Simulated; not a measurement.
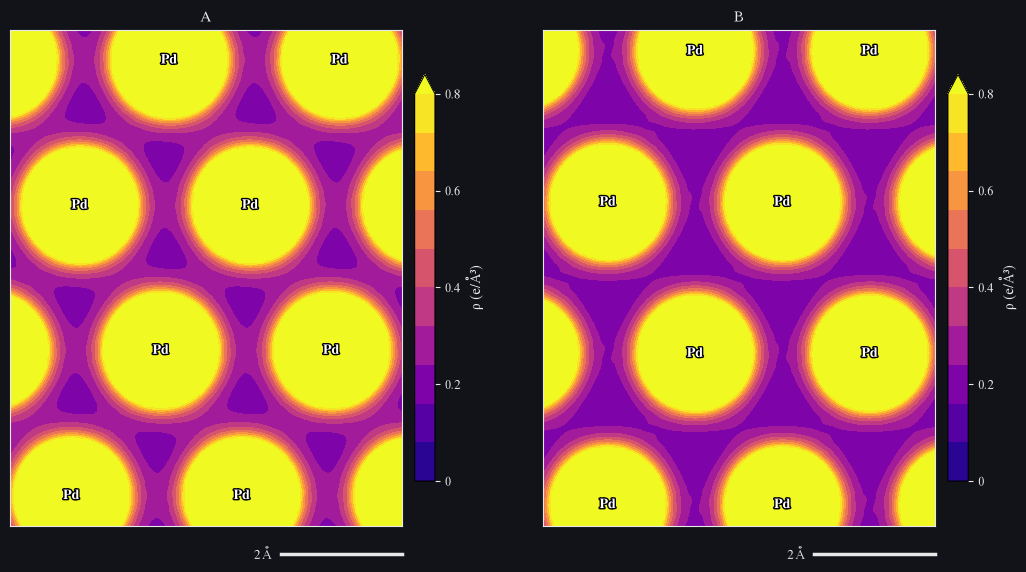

Pd. The valence charge density (pseudo) of two cells that differ in size and shape, on the (001) plane of each (indices in the axes of the calculation cell), at one length scale and on one colour scale; one has 15.4 and the other 17.0 Å³ an atom.

Computed with DFT PBEsol, scalar-relativistic, plane waves, PAW.

The larger cell:

```cif
data_structure
_symmetry_space_group_name_H-M 'P 1'
_symmetry_Int_Tables_number 1
_cell_length_a 2.8880
_cell_length_b 2.8880
_cell_length_c 2.8880
_cell_angle_alpha 60.000
_cell_angle_beta 60.000
_cell_angle_gamma 60.000
_cell_volume 17.03
loop_
_atom_site_label
_atom_site_type_symbol
_atom_site_fract_x
_atom_site_fract_y
_atom_site_fract_z
_atom_site_occupancy
Pd1 Pd 0.00000 0.00000 0.00000 1
```

The smaller cell: a = 2.820 Å, b = 2.820 Å, c = 2.751 Å, α = 60.81°, β = 60.81°, γ = 58.37°.

### Which panel shows the smaller cell, and what does the compression change?

Panel A is the smaller cell, by 9 % in volume. From the larger cell to the smaller, the shortest Pd–Pd contact goes from 2.89 to 2.75 Å, and the density at its midpoint from 0.23 to 0.3 e/Å³; the pressure goes from −21 to −10 GPa.

Timing: of two timed runs behind this (PBEsol single point), the shorter needed 2.9 s of wall time and the longer 7.3 s, on one thread of Arm Neoverse V2. Launch command: `dft run input.yaml --threads 1 --pin off --max-ram 2560MiB --backend cpu --events-out ev --progress --plain --runs-dir out`. The hosts were shared, and the program was a development build.
